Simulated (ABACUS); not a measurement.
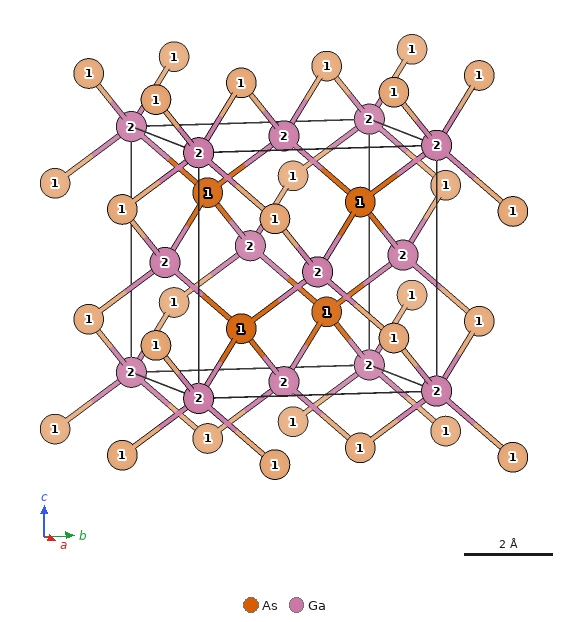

**Figure 1.** The input geometry (ball-and-stick view of the cell 4 times as large as that of the calculation, set on its symmetry axes, seen slightly off an axis; neighbours outside the cell are drawn fainter; atoms are numbered from 1 in the order of the input).

Run report: GaAs, band-structure run

GaAs (F-43m, 2 atoms in the cell), set up with Kohn-Sham DFT of a periodic cell, RPBE, SSSP 1.3 efficiency PBE (ABACUS 3.10.1).

The structure derives from an entry of the Crystallography Open Database.

## Input
```
INPUT_PARAMETERS
suffix              GaAs
calculation         scf
basis_type          pw
pseudo_dir          ./
latname             fcc
symmetry            1
dft_functional      GGA_X_RPBE+GGA_C_PBE
ecutwfc             55
pseudo_rcut         10
nspin               1
nbands              19
ks_solver           dav
smearing_method     fd
smearing_sigma      0.00367493
scf_thr             1e-08
scf_nmax            100
mixing_type         broyden
mixing_beta         0.7
cal_force           1
cal_stress          1
ecutrho             440
out_chg             1
out_pot             2
out_elf             0
kpar                4
```

## File STRU
```
ATOMIC_SPECIES
As 74.9216 As.pbe-n-rrkjus_psl.0.2.UPF
Ga 69.7230 Ga.pbe-dn-kjpaw_psl.1.0.0.UPF

LATTICE_CONSTANT
10.6839445908

ATOMIC_POSITIONS
Direct

As
0.0
1
0.2500000000 0.2500000000 0.2500000000 1 1 1

Ga
0.0
1
0.0000000000 0.0000000000 0.0000000000 1 1 1
```

## File KPT
```
K_POINTS
0
Gamma
6 6 6 0 0 0
```

Command:
```bash
OMP_NUM_THREADS=1 mpirun -np 4 abacus > log
```

## The program's output
```
ABACUS v3.10.1

               Atomic-orbital Based Ab-initio Computation at UStc

 ------------------------------------------------------------------------------------

 READING GENERAL INFORMATION
                           global_out_dir = OUT.GaAs/
                           global_in_card = INPUT
                               pseudo_dir = ./
                              orbital_dir =
                                    DSIZE = 4
                                    GSIZE = 1

 READING UNITCELL INFORMATION
                                    ntype = 2
                  lattice constant (Bohr) = 10.6839
              lattice constant (Angstrom) = 5.6537

 READING ATOM TYPE 1
                               atom label = As
                      L=0, number of zeta = 1
                      L=1, number of zeta = 1
                      L=2, number of zeta = 1
             number of atom for this type = 1

 READING ATOM TYPE 2
                               atom label = Ga
                      L=0, number of zeta = 1
                      L=1, number of zeta = 1
                      L=2, number of zeta = 1
             number of atom for this type = 1

                        TOTAL ATOM NUMBER = 2
DIRECT COORDINATES
    atom                   x                   y                   z     mag                  vx                  vy                  vz
taud_As1            0.2500000000        0.2500000000        0.2500000000  0.0000        0.0000000000        0.0000000000        0.0000000000
taud_Ga1            0.0000000000        0.0000000000        0.0000000000  0.0000        0.0000000000        0.0000000000        0.0000000000

                          Volume (Bohr^3) = 304.884
                             Volume (A^3) = 45.1791

 Lattice vectors: (Cartesian coordinate: in unit of a_0)
                 -0.5                  +0                +0.5
                   +0                +0.5                +0.5
                 -0.5                +0.5                  +0
 Reciprocal vectors: (Cartesian coordinate: in unit of 2 pi/a_0)
                   -1                  -1                  +1
                   +1                  +1                  +1
                   -1                  +1                  -1
 The esolver type has been set to : ksdft_pw

                PAO radial cut off (Bohr) = 10

 Read in pseudopotential file is As.pbe-n-rrkjus_psl.0.2.UPF
                     pseudopotential type = USPP
          exchange-correlation functional = PBE
                 nonlocal core correction = 1
                        valence electrons = 5
                                     lmax = 2
                           number of zeta = 2
                     number of projectors = 4
                           L of projector = 0
                           L of projector = 0
                           L of projector = 1
                           L of projector = 1
 XC functional updated to : GGA_X_RPBE+GGA_C_PBE
          exchange-correlation functional = GGA_X_RPBE+GGA_C_PBE
 !!!!!!!!!!!!!!!!!!!!!!!!!!!!!!!!!!!!!!!!!!!!!!!!!!!!!!!!!
                         NOTICE
 !!!!!!!!!!!!!!!!!!!!!!!!!!!!!!!!!!!!!!!!!!!!!!!!!!!!!!!!!

 PAW POTENTIAL IS NOT SUPPORTED
 CHECK IN FILE : OUT.GaAs/warning.log

 !!!!!!!!!!!!!!!!!!!!!!!!!!!!!!!!!!!!!!!!!!!!!!!!!!!!!!!!!
                         NOTICE
 !!!!!!!!!!!!!!!!!!!!!!!!!!!!!!!!!!!!!!!!!!!!!!!!!!!!!!!!!
 Check in file : OUT.GaAs/warning.log
```

## Standard output
```
ABACUS v3.10.1

               Atomic-orbital Based Ab-initio Computation at UStc

 dft_functional readin is: GGA_X_RPBE+GGA_C_PBE
 dft_functional in pseudopot file is: PBE
 Please make sure this is what you need

 !!!!!!!!!!!!!!!!!!!!!!!!!!!!!!!!!!!!!!!!!!!!!!!!!!!!!!!!!
                         NOTICE
 !!!!!!!!!!!!!!!!!!!!!!!!!!!!!!!!!!!!!!!!!!!!!!!!!!!!!!!!!

 PAW POTENTIAL IS NOT SUPPORTED
 CHECK IN FILE : OUT.GaAs/warning.log

 !!!!!!!!!!!!!!!!!!!!!!!!!!!!!!!!!!!!!!!!!!!!!!!!!!!!!!!!!
                         NOTICE
 !!!!!!!!!!!!!!!!!!!!!!!!!!!!!!!!!!!!!!!!!!!!!!!!!!!!!!!!!
```

## What the run reported

```json
{"quantity": "outcome", "value": "refused by the program"}
{"quantity": "space group (tolerance 0.01 Å)", "value": "F-43m (216)"}
{"quantity": "electrons treated", "value": "18"}
{"quantity": "hardware", "value": "4 threads of Intel Xeon @ 2.90GHz (Ice Lake), 16 GiB of memory available, shared host"}
```

## Diagnosis

The program refused the input: “PAW POTENTIAL IS NOT SUPPORTED”

The RPBE band structure behind this (2 atoms in its input) lasted 0.44 s of wall time on 4 MPI ranks of Intel Xeon Platinum 8375C (Ice Lake). The machine was shared, so the time is rough.
